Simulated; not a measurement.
A series of calculations on Be2B

Part 1: A change

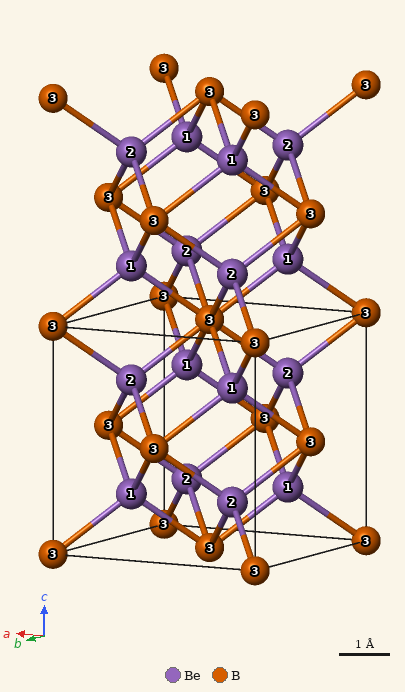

This is a symmetric starting cell of Be2B. Style: ball-and-stick. Shown: the conventional cell (4 times the calculation's cell), repeated 1 × 1 × 2 with one cell outlined, from a free direction. Lengths and directions refer to the drawn axes.

The calculation used DFT PBE, scalar-relativistic, plane waves, PAW. (plane-wave cutoff 420 eV; k-point mesh 14 × 14 × 14; occupations gaussian; smearing width 0.1 eV; no spin polarisation)

Now this is done to it. All lengths are scaled by +4.6 % (volume +14.3 %), the atoms keeping their fractional coordinates. No relaxation follows. The starting cell wasn't computed here and needn't be at equilibrium, so pressure and forces aren't due to the change alone.

Q: Predict the response.

A: The pressure is −20.7 GPa (not all of it need come from the change, since the unchanged cell can be under pressure at this level too). All forces vanish by symmetry. Some distances before and after: B–Be 2.022 → 2.114 Å. The space group stays Fm-3m (No. 225).

The changed structure in the same view:

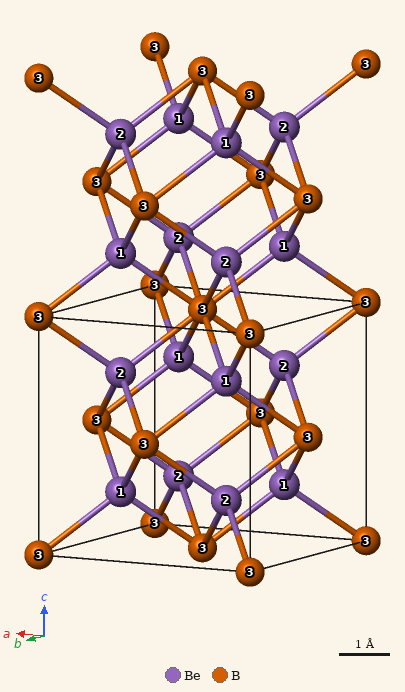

Part 2: A change

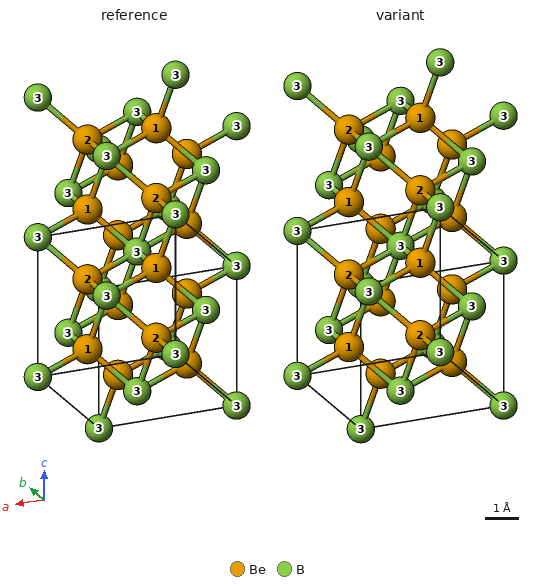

Left: a symmetric starting cell of Be$_{2}$B. Right: the same structure after one change, at the same scale. The picture is a ball-and-stick view of the conventional cell (4 times the calculation's cell), repeated 1 × 1 × 2 with one cell outlined, seen from a free direction. Lengths and directions refer to the drawn axes.

The calculation used an electronic-structure code, DFT LDA, scalar-relativistic, plane waves, PAW. Settings: plane-wave cutoff 420 eV; k-point mesh 16 × 16 × 16; occupations gaussian; smearing width 0.1 eV; no spin polarisation.

What was changed?

Answer. All lengths are scaled by +3.7 % (volume +11.6 %), the atoms keeping their fractional coordinates. No relaxation follows. The starting cell wasn't computed here and needn't be at equilibrium, so pressure and forces aren't due to the change alone.

What does the change do?

Answer. Among the bonded contacts that change: B–Be 2.022 → 2.098 Å. The space group stays Fm-3m (No. 225). The pressure is −23.3 GPa (not all of it need come from the change, since the unchanged cell can be under pressure at this level too). All forces vanish by symmetry.

Part 3: Distortion

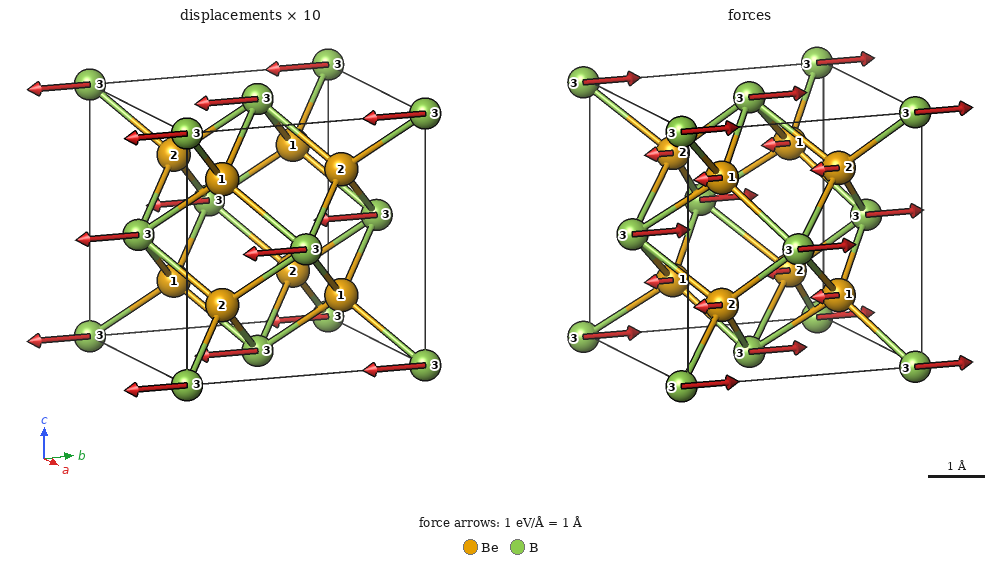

Left: a symmetric starting cell of Be2B, with red arrows for the displacements applied to it (without the part that the change of the cell carries along). Right: the displaced structure with the computed forces. Besides, the cell is strained by −1.9 % along b and +1.1 % across it (volume +0.2 %). Style: ball-and-stick. Shown: the conventional cell (4 times the calculation's cell), slightly off an axis. Lengths and directions refer to the drawn axes.

Computed with DFT PBE, scalar-relativistic, plane waves, PAW. (plane-wave cutoff 420 eV; k-point mesh 14 × 14 × 14; occupations gaussian; smearing width 0.1 eV; no spin polarisation)

> Where do the forces point?

A single atom, B3, is moved by 0.12 Å along −b. No relaxation follows. The starting cell wasn't computed here and needn't be at equilibrium, so pressure and forces aren't due to the change alone. The pressure is −7.7 GPa (not all of it need come from the change, since the unchanged cell can be under pressure at this level too). The principal stresses (compression positive) are −5.3 GPa along b and −8.9 GPa across it. The largest force is 1.1 eV/Å, on B3, along +b. The forces mostly point back along the displacements (cosine −0.82). Among the bonded contacts that change: B–Be 2.022 → 1.956 to 2.097 Å. The space group (tolerance 0.01 Å) goes from Fm-3m (No. 225) to I4mm (No. 107).

Wall time of the runs with 3 atoms in the input: LDA single point, 1.9 s; PBE single point (2 runs), 1.9 to 7.3 s each. They ran on one thread (processor not recorded). Launch command: `dft run input.yaml --threads 1 --pin off --max-ram 1331MiB --backend cpu --events-out ev --progress --plain --runs-dir out`. The times give a sense of scale, and aren't a controlled comparison. The program was a development build.
